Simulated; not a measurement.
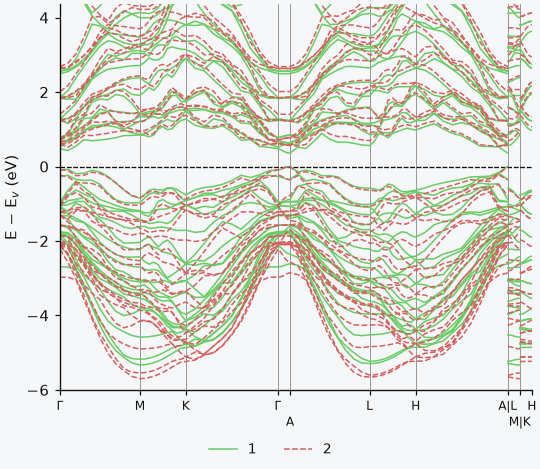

Band structures of GeSb4Te7, space group P-3m1, 12 atoms in the cell (a = 4.289 Å, c = 24.638 Å (hexagonal axes)), by two methods on the same cell. Each is counted from its own valence-band top.

### Which curve is which? The methods: LDA, r2SCAN.

1 is LDA; 2 is r2SCAN. LDA gives a gap of 0.36 eV along the path and r2SCAN gives a gap of 0.52 eV along the path.

Settings. LDA: built-in PAW, no spin polarisation, no spin-orbit coupling, 7×7×2 k mesh, 420 eV cutoff, Fermi-Dirac smearing of 0.05 eV. r2SCAN: built-in PAW, no spin polarisation, no spin-orbit coupling, 7×7×2 k mesh, 500 eV cutoff, Fermi-Dirac smearing of 0.05 eV.

Bands are joined in order of energy. Spin-orbit coupling is left out, which matters for Te, Sb and Ge. The PAW data sets were made with another functional. LDA, GGA and most meta-GGA functionals understate gaps. The cell is a database's computed one.

Wall time of the runs with 12 atoms in the input: LDA band structure, 2.2 min; r2SCAN band structure, 3.3 min. They ran on 4 threads of Arm Neoverse V1. Each time covers all that its run computed. The hosts were shared, and the program was a development build.
